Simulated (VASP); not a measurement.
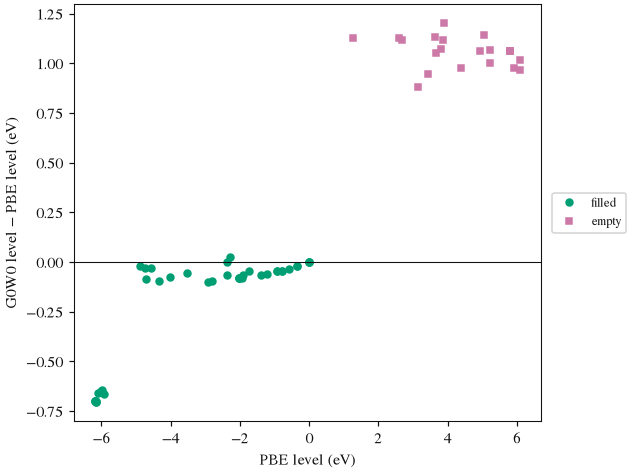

Change of each level from PBE to G0W0 against its PBE energy, both sets counted from their own valence top.

System: zincblende ZnSe, space group F-43m, 2 atoms in the primitive cell; cubic a = 5.668 Å. Starting point: PBE, VASP PAW PBE potentials, release 64 (Se_GW, Zn_GW), no spin polarisation, no spin-orbit coupling, 5×5×5 k mesh, 520 eV cutoff, Gaussian smearing of 0.01 eV (VASP 6.6.1). Many-body step: G0W0 with GW iterations 1, cutoff of the response function 260 eV, empty bands 273 and frequency points 72.

**By how much does the gap open?**

Over the k points that were corrected, the smallest gap goes from 1.27 eV in PBE (direct at Γ) to 2.40 eV in G0W0 (direct at Γ), a change of +1.13 eV (+89 %).

**What are the quasiparticle weights at the band edges?**

The quasiparticle weight (renormalisation factor) lies between 0.74 and 0.78 for the top filled and first empty levels.

**Is the correction a rigid shift of the empty levels?**

Counted from the valence top, the lowest empty level moves by +1.13 eV at Γ, +1.11 eV at (0.20, 0.00, 0.00) and +1.12 eV at (0.40, 0.00, 0.00); over the 10 points that were corrected the shifts run from +0.88 to +1.20 eV: a spread of 0.32 eV on a mean of 1.08 eV, so one scissor shift describes this level only roughly. The top filled level also moves against the valence top, by −0.08 eV at (0.40, 0.40, 0.00).

| k point | PBE direct gap (eV) | G0W0 direct gap (eV) |
| --- | --- | --- |
| Γ | 1.27 | 2.40 |
| (0.20, 0.00, 0.00) | 3.01 | 4.15 |
| (0.40, 0.00, 0.00) | 3.38 | 4.56 |

Bands, screening cutoff and mesh are small and nothing is extrapolated, so the quasiparticle values aren't converged. Spin-orbit coupling is left out, which matters for Se.

Timing: the VASP run behind this (2 atoms in its input) took 14 min of wall time on one MPI rank of Intel Xeon 6975P-C (Granite Rapids). Launch command: `mpirun -np 1 vasp_std > vasp.out`. The host was shared with other jobs.
